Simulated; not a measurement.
# Two runs on GaN

System: GaN (I-4m2, 2 atoms in the cell).
Method of run A: DFT PBE, scalar-relativistic, plane waves, PAW, no spin polarisation.

The structure derives from a Materials Project entry. Text and figures count atoms from 1; the logs count them from 0 in places.

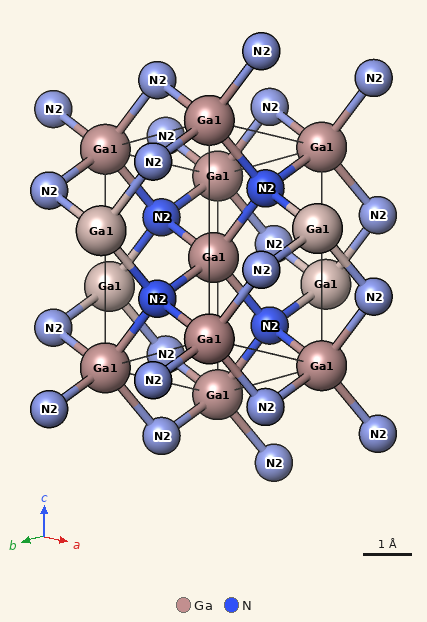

**Figure 1.** The structure (ball-and-stick view of the cell 2 times as large as that of the calculation, set on its symmetry axes, seen at an oblique angle; neighbours outside the cell are drawn fainter; atoms are numbered from 1 in the order of the input).

## The input, run A
```yaml
crystal:
  lattice:
    - [0.0, 2.2742384873, 2.3765792192]
    - [2.2742384873, 0.0, 2.3765792192]
    - [2.2742384873, 2.2742384873, 0.0]
  atoms:
    - { symbol: Ga, position: [0.0, 0.0, 0.0] }
    - { symbol: "N", position: [0.75, 0.75, 0.75] }
basis:
  ecutwfc: 420
kpoints:
  mp_grid: { grid: [10, 10, 10] }
hamiltonian:
  xc: pbe
scf:
  occupations: { method: gaussian, width: 0.05 }
output:
  forces: true
  stress: true
  eigenvalues: true
```

Launched with:
```bash
dft run input.yaml --threads 1 --pin off --max-ram 2560MiB --backend cpu --events-out ev --progress --plain --runs-dir out
```

Hardware: 1 thread of Intel Xeon (Granite Rapids), 32 GiB of memory available, shared host.

## Output, shortened to warnings, some set-up lines, iterations and results (run A)
```
Basis set: ecut = 420 eV, 491 PW (Γ), exchange–correlation on 48×48×48 points (8 copies of the dense FFT grid, shifted against one another)
Symmetry: 8 space group operations
k-points: 102 of 1000 (time reversal used)
Initial density: superposition of atomic densities (neutral atoms: chi_scale 0, normalization atom), corrected by the library's trained network
[...]
SCF iter   1: F=—  HF=-4167.870997 eV  |F-HF|=—  |Δ(HF+E_count)|=         —  Δρ=8.20e-4  dr2=1.12e-4  ethr=1.77e-3  ⟨swp⟩=5.2  Hψ=6970  notcnv=0
SCF iter   2: F=—  HF=-4167.871221 eV  |F-HF|=—  |Δ(HF+E_count)|=   2.23e-4  Δρ=4.17e-4  dr2=2.48e-5  ethr=6.25e-7  ⟨swp⟩=2.1  Hψ=3073  notcnv=0
SCF iter   3: F=—  HF=-4167.871266 eV  |F-HF|=—  |Δ(HF+E_count)|=   4.55e-5  Δρ=1.06e-4  dr2=1.03e-6  ethr=1.38e-7  ⟨swp⟩=2.0  Hψ=2238  notcnv=0
SCF iter   4: F=—  HF=-4167.871267 eV  |F-HF|=—  |Δ(HF+E_count)|=   1.15e-6  Δρ=3.17e-5  dr2=1.25e-7  ethr=5.74e-9  ⟨swp⟩=2.0  Hψ=2231  notcnv=0
SCF iter   5: F=-4167.871267 eV  HF=-4167.871267 eV  |F-HF|=4.01e-8  |Δ(HF+E_count)|=   1.24e-7  Δρ=1.15e-5  dr2=1.37e-8  ethr=6.96e-10  ⟨swp⟩=2.0  Hψ=2244  notcnv=0
SCF iter   6: F=-4167.871267 eV  HF=-4167.871267 eV  |F-HF|=1.78e-9  |Δ(HF+E_count)|=   4.30e-8  Δρ=3.54e-6  dr2=1.28e-9  ethr=7.58e-11  ⟨swp⟩=1.5  Hψ=3996  notcnv=0
SCF 1 converged in 6 iterations: F = -4167.871267 eV  dr2 = 1.28e-9
SCF converged after 6 iterations
Free energy (F): -4167.871267 eV
Harris-Foulkes:  -4167.871267 eV  (|F-HF|=1.78e-9)
Internal energy: -4167.871267 eV  (E = F + TS)
E sigma→0 (E₀):  -4167.871267 eV
Fermi energy:    9.265386 eV
--- Per-component energies (eV) ---
  E_band       = -22.584602
  E_kinetic    = 244.237405
  E_local      = -2004.950194  (includes V_loc(G=0)·N_el)
  E_nonlocal   = 474.122953
  E_hartree    = 917.233203
  E_xc         = -127.758734
  E_vxc        = -132.745349  (∫ρ·V_xc dr)
  E_paw        = -2120.401370  (= ΣΔE_a)
  E_vpaw       = -437.714903  (= ΣTr[D̂ρ^β])
  E_aug_tail   = 0.000034  (compensation charges beyond the density's cutoff)
  E_ewald      = -1550.354564
  E_smearing   = -0.000000  (= −TS)
  E_closure    = 0.000000  (closes the sum)
  Σ components = -4167.871267   (vs F -4167.871267, Δ=0.00e0)
--- Forces (eV/Å), atoms counted from 1 ---
  atom   1  Ga    -0.00000000     0.00000000    -0.00000000
  atom   2  N      0.00000000    -0.00000000     0.00000000
  max |Σ_I F_I| component: 2.78e-17 eV/Å
--- Stress (GPa, compression-positive) ---
       -4.956830       0.000000       0.000000
        0.000000      -4.956830       0.000000
        0.000000       0.000000     -10.957301
  P = ⅓ Tr σ = -6.9570 GPa (-69.570 kbar)
```

The input of run B differs as follows (lines with − go, lines with + come):
```diff
+  xc_grid: 4
+  algorithm: density_mixing
```

Predict how the results change.

The energy doesn't change within 0.01 meV per atom. The number of SCF iterations is the same.

## Output, shortened to warnings, some set-up lines, iterations and results (run B)
```
Basis set: ecut = 420 eV, 491 PW (Γ), exchange–correlation on 96×96×96 points (64 copies of the dense FFT grid, shifted against one another)
Symmetry: 8 space group operations
k-points: 102 of 1000 (time reversal used)
Initial density: superposition of atomic densities (neutral atoms: chi_scale 0, normalization atom), corrected by the library's trained network
[...]
SCF iter   1: F=—  HF=-4167.871007 eV  |F-HF|=—  |Δ(HF+E_count)|=         —  Δρ=8.20e-4  dr2=1.12e-4  ethr=1.77e-3  ⟨swp⟩=5.2  Hψ=6970  notcnv=0
SCF iter   2: F=—  HF=-4167.871231 eV  |F-HF|=—  |Δ(HF+E_count)|=   2.23e-4  Δρ=4.17e-4  dr2=2.48e-5  ethr=6.25e-7  ⟨swp⟩=2.1  Hψ=3073  notcnv=0
SCF iter   3: F=—  HF=-4167.871274 eV  |F-HF|=—  |Δ(HF+E_count)|=   4.31e-5  Δρ=1.06e-4  dr2=1.03e-6  ethr=1.38e-7  ⟨swp⟩=2.0  Hψ=2238  notcnv=0
SCF iter   4: F=—  HF=-4167.871275 eV  |F-HF|=—  |Δ(HF+E_count)|=   1.15e-6  Δρ=3.17e-5  dr2=1.25e-7  ethr=5.74e-9  ⟨swp⟩=2.0  Hψ=2230  notcnv=0
SCF iter   5: F=-4167.871275 eV  HF=-4167.871275 eV  |F-HF|=4.00e-8  |Δ(HF+E_count)|=   1.24e-7  Δρ=1.15e-5  dr2=1.37e-8  ethr=6.96e-10  ⟨swp⟩=2.0  Hψ=2244  notcnv=0
SCF iter   6: F=-4167.871275 eV  HF=-4167.871275 eV  |F-HF|=1.78e-9  |Δ(HF+E_count)|=   4.32e-8  Δρ=3.54e-6  dr2=1.28e-9  ethr=7.58e-11  ⟨swp⟩=1.5  Hψ=4001  notcnv=0
SCF 1 converged in 6 iterations: F = -4167.871275 eV  dr2 = 1.28e-9
SCF converged after 6 iterations
Free energy (F): -4167.871275 eV
Harris-Foulkes:  -4167.871275 eV  (|F-HF|=1.78e-9)
Internal energy: -4167.871275 eV  (E = F + TS)
E sigma→0 (E₀):  -4167.871275 eV
Fermi energy:    9.265386 eV
--- Per-component energies (eV) ---
  E_band       = -22.584589
  E_kinetic    = 244.237395
  E_local      = -2004.950193  (includes V_loc(G=0)·N_el)
  E_nonlocal   = 474.122964
  E_hartree    = 917.233196
  E_xc         = -127.758744
  E_vxc        = -132.745336  (∫ρ·V_xc dr)
  E_paw        = -2120.401364  (= ΣΔE_a)
  E_vpaw       = -437.714893  (= ΣTr[D̂ρ^β])
  E_aug_tail   = 0.000034  (compensation charges beyond the density's cutoff)
  E_ewald      = -1550.354564
  E_smearing   = -0.000000  (= −TS)
  E_closure    = 0.000000  (closes the sum)
  Σ components = -4167.871275   (vs F -4167.871275, Δ=0.00e0)
--- Forces (eV/Å), atoms counted from 1 ---
  atom   1  Ga    -0.00000000    -0.00000000     0.00000000
  atom   2  N      0.00000000    -0.00000000     0.00000000
  max |Σ_I F_I| component: 5.55e-17 eV/Å
--- Stress (GPa, compression-positive) ---
       -4.956784       0.000000      -0.000000
        0.000000      -4.956784       0.000000
        0.000000       0.000000     -10.957251
  P = ⅓ Tr σ = -6.9569 GPa (-69.569 kbar)
```

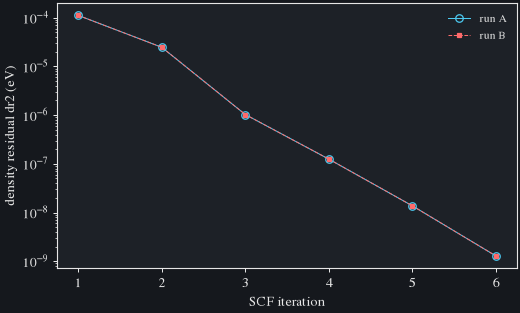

**Figure 2.** Convergence of the two runs: density residual dr2 against the SCF iteration. Run A takes 6 iterations in all, and run B takes 6.

## The two runs side by side

| quantity | run A | run B |
| --- | --- | --- |
| outcome | converged | converged |
| free energy per atom (eV) | −2083.9356 | −2083.9356 |
| gap on the mesh (eV) | 1.18 | 1.18 |
| pressure (GPa) | −6.96 | −6.96 |
| largest force (eV/Å) | 0.000 | 0.000 |
| SCF iterations | 6 | 6 |
| irreducible k-points | 102 | 102 |
| plane waves at Γ | 491 | 491 |
| wall time (shared host) | 1.7 s | 1.7 s |
